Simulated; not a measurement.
# A series of single points on H

System: H (Immm, 2 atoms in the cell).
Method: DFT LDA, scalar-relativistic, plane waves, PAW, no spin polarisation.

The 9 runs differ only in the geometry, by a strain of the cell at fixed fractional positions. Against run 5, the strain is εyy = η. The structure derives from a Materials Project entry.

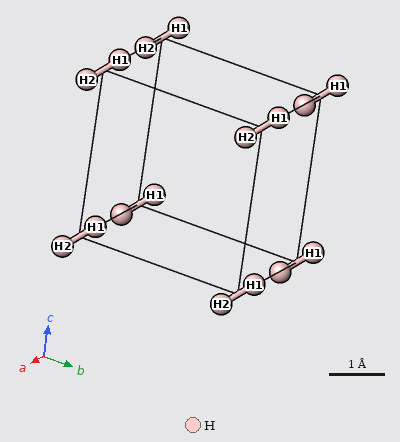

Figure 1. The structure of run 5 (ball-and-stick view of the reduced cell, seen slightly off an axis; atoms are numbered from 1 in the order of the input).

### Input of run 5
```yaml
crystal:
  lattice:
    - [-1.69153447, 1.716907487, 2.05847399]
    - [1.69153447, -1.716907487, 2.05847399]
    - [1.69153447, 1.716907487, -2.05847399]
  atoms:
    - { symbol: H, position: [0.90986229, 0.90986229, 0.0] }
    - { symbol: H, position: [0.09013771, 0.09013771, 0.0] }
basis:
  ecutwfc: 420
kpoints:
  mp_grid: { grid: [10, 10, 10] }
hamiltonian:
  xc: lda
scf:
  occupations: { method: gaussian, width: 0.05 }
output:
  forces: true
  stress: true
  eigenvalues: true
```

Command:
```bash
dft run input.yaml --threads 1 --pin off --max-ram 1228MiB --backend cpu --events-out ev --progress --plain --runs-dir out
```

Run 8 differs from it as follows:
```diff
-    - [-1.69153447, 1.716907487, 2.05847399]
-    - [1.69153447, -1.716907487, 2.05847399]
-    - [1.69153447, 1.716907487, -2.05847399]
+    - [-1.69153447, 1.7803400297, 2.05847399]
+    - [1.69153447, -1.7803400297, 2.05847399]
+    - [1.69153447, 1.7803400297, -2.05847399]
```

### Results, with one run withheld

```tsv
run	strain parameter η (%)	free energy per atom, from the lowest run given (meV)	pressure (GPa)	gap on the mesh (eV)
1	−7.3892	0.00	1.02	8.07
2	−5.9113	0.77	1.00	8.13
3	−4.4335	1.54	0.97	8.19
4	−2.9557	2.31	0.95	8.24
5	0.0000	3.88	0.91	8.29
6	1.4778	4.66	0.89	8.28
7	2.9557	5.43	0.88	8.27
8	3.6946	?	?	?
9	4.4335	6.18	0.86	8.26
```

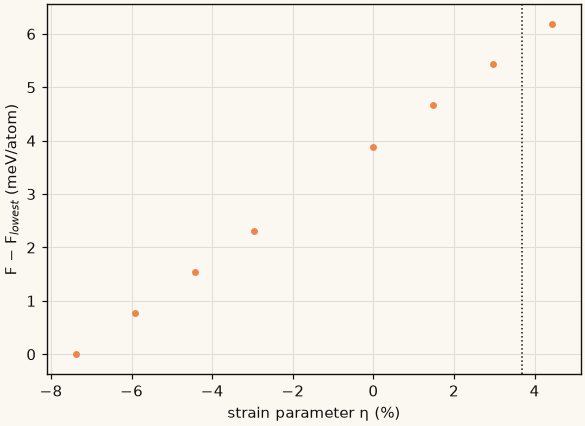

Figure 2. Free energy per atom of the runs given; the dotted line marks run 8.

Fit the runs given and predict run 8.

A cubic polynomial in the coordinate, fitted to the 8 runs given, misses them by at most 0.01 meV per atom. With x = η + 1.4778, it reads F = 3.0993 + 0.52984 x − 0.00018652 x² − 0.00020611 x³ (meV per atom). At run 8 it gives 5.81 meV per atom, and the run itself gives 5.80. The fit has no minimum inside this range. The gap on the mesh lies between 8.07 eV (run 1) and 8.29 eV (run 5); run 8 has 8.27 eV. These are gaps of this functional on this mesh, which can miss the band edges; they aren't the measured gap.

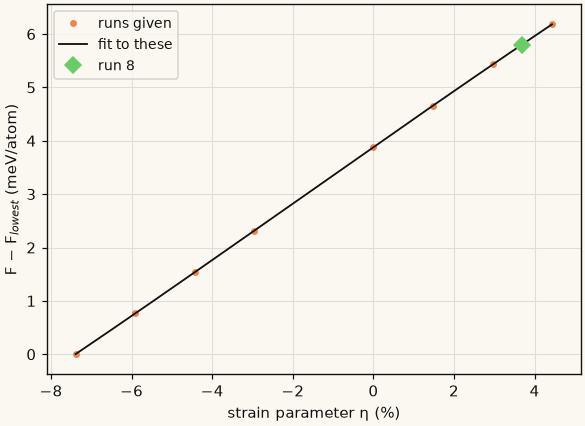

Figure 3. The fit and the withheld run.

### Output, shortened to warnings, some set-up lines, iterations and results (run 8)
```
Basis set: ecut = 420 eV, 483 PW (Γ)
Symmetry: 8 space group operations
k-points: 171 of 1000
Initial density: superposition of atomic densities (neutral atoms: chi_scale 0, normalization atom), corrected by the library's trained network
[...]
SCF iter   1: F=—  HF=-31.022945 eV  |F-HF|=—  |Δ(HF+E_count)|=         —  Δρ=7.81e-3  dr2=1.17e-2  ethr=1.77e-3  ⟨swp⟩=3.3  Hψ=7427  notcnv=0
SCF iter   2: F=—  HF=-31.018852 eV  |F-HF|=—  |Δ(HF+E_count)|=   4.09e-3  Δρ=2.64e-3  dr2=1.35e-3  ethr=5.86e-4  ⟨swp⟩=1.0  Hψ=2223  notcnv=0
SCF iter   3: F=—  HF=-31.018356 eV  |F-HF|=—  |Δ(HF+E_count)|=   4.97e-4  Δρ=1.71e-4  dr2=2.54e-6  ethr=6.75e-5  ⟨swp⟩=1.9  Hψ=1017  notcnv=0
SCF iter   4: F=—  HF=-31.018357 eV  |F-HF|=—  |Δ(HF+E_count)|=   1.08e-6  Δρ=7.96e-6  dr2=6.89e-9  ethr=1.27e-7  ⟨swp⟩=1.2  Hψ=894  notcnv=0
SCF iter   5: F=-31.018357 eV  HF=-31.018357 eV  |F-HF|=5.11e-11  |Δ(HF+E_count)|=   2.48e-9  Δρ=8.09e-7  dr2=6.29e-11  ethr=3.45e-10  ⟨swp⟩=1.9  Hψ=1007  notcnv=0
SCF iter   6: F=-31.018357 eV  HF=-31.018357 eV  |F-HF|=8.88e-14  |Δ(HF+E_count)|=  5.52e-11  Δρ=3.65e-8  dr2=2.27e-13  ethr=3.15e-12  ⟨swp⟩=1.0  Hψ=2070  notcnv=0
SCF 1 converged in 6 iterations: F = -31.018357 eV  dr2 = 2.27e-13
SCF converged after 6 iterations
Free energy (F): -31.018357 eV
Harris-Foulkes:  -31.018357 eV  (|F-HF|=8.88e-14)
Internal energy: -31.018357 eV  (E = F + TS)
E sigma→0 (E₀):  -31.018357 eV
Fermi energy:    -3.835633 eV
--- Per-component energies (eV) ---
  E_band       = -17.731917
  E_kinetic    = 26.113763
  E_local      = -44.382735  (includes V_loc(G=0)·N_el)
  E_nonlocal   = 3.266404
  E_hartree    = 10.219109
  E_xc         = -16.731098
  E_vxc        = -21.846711  (∫ρ·V_xc dr)
  E_paw        = -1.031225  (= ΣΔE_a)
  E_vpaw       = -1.318398  (= ΣTr[D̂ρ^β])
  E_aug_tail   = -0.002455  (compensation charges beyond the density's cutoff)
  E_ewald      = -8.470119
  E_smearing   = -0.000000  (= −TS)
  E_closure    = -0.000000  (closes the sum)
  Σ components = -31.018357   (vs F -31.018357, Δ=0.00e0)
--- Forces (eV/Å), atoms counted from 1 ---
  atom   1  H     -0.00000000     0.00000000    -0.95367815
  atom   2  H      0.00000000     0.00000000     0.95367815
  max |Σ_I F_I| component: 2.22e-16 eV/Å
--- Stress (GPa, compression-positive) ---
       -0.662594      -0.000000      -0.000000
       -0.000000      -0.687897       0.000000
       -0.000000       0.000000       3.957320
  P = ⅓ Tr σ = 0.8689 GPa (8.689 kbar)
```

Run times: 9 timed runs behind this (LDA single point; inputs of 2 atoms) took 0.57 to 0.65 s of wall time each (median 0.63 s), on one thread (processor not recorded). The program was a development build.
